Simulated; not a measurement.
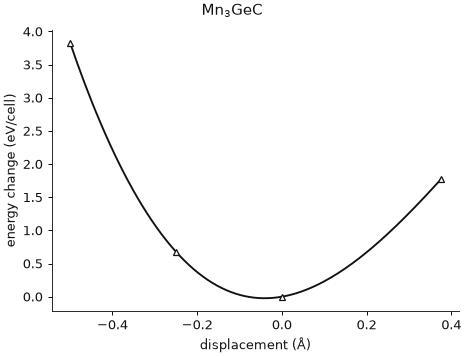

Plotted: energy change against displacement for Mn₃GeC, space group Pm-3m (No. 221).

Starting cell:
```
CELL_PARAMETERS angstrom
3.78713 0.00000 0.00000
0.00000 3.78713 0.00000
0.00000 0.00000 3.78713
ATOMIC_POSITIONS crystal
Mn 0.50000 0.00000 0.50000
Mn 0.00000 0.50000 0.50000
Mn 0.50000 0.50000 0.00000
Ge 0.00000 0.00000 0.00000
C 0.50000 0.50000 0.50000
```

How it was computed, with an electronic-structure code: all atoms of one element of a crystal moved along a line, all else fixed, by plane-wave density functional theory with PAW datasets, free energies less that of the undisturbed cell, pressure positive in compression; scalar-relativistic. Level: PBE, collinear spin.

wave cutoff 420 eV; k mesh 12×12×12; occupations Gaussian; smearing width 0.15 eV; k shift (0, 0, 0) (mesh steps); start relaxed; moved element Mn; direction (0, 0, 1) (Cartesian unit vector).

From this curve and the settings, what does the calculation give for the force along the direction (sum over moved atoms), pressure and total moment at the same points?

The force along the direction (sum over moved atoms) falls from 22.0 eV/Å at displacement −0.500 Å to −11.9 eV/Å at 0.375 Å, and changes sign near 0.00 Å. The pressure goes from 30.8 GPa at displacement −0.500 Å to 16.0 GPa at 0.375 Å, not monotonically, with a low of 0.1 GPa at 0.000 Å. The total moment goes from 3.096 μB/cell at displacement −0.500 Å to 2.950 μB/cell at 0.375 Å, not monotonically, with a low of 2.846 μB/cell at −0.250 Å.

| displacement (Å) | force along the direction (sum over moved atoms) (eV/Å) | pressure (GPa) | total moment (μB/cell) |
| --- | --- | --- | --- |
| −0.500 | 22.0 | 30.8 | 3.096 |
| −0.250 | 6.0 | 6.7 | 2.846 |
| 0.000 | 0.0 | 0.1 | 2.863 |
| 0.375 | −11.9 | 16.0 | 2.950 |

Note: atoms far too close at some points of the scan; state may not be the lowest.

Time and hardware: 4 of the runs behind this (PBE single point; inputs of 5 atoms) took 27 s to 2.3 min of wall time each, on one thread of Intel Xeon Platinum 8488C (Sapphire Rapids). Launch command: `dft run input.yaml --threads 1 --pin off --max-ram 2560MiB --backend cpu --events-out ev --progress --plain --runs-dir out`. The hosts were shared, so the times are rough. The program was a development build.
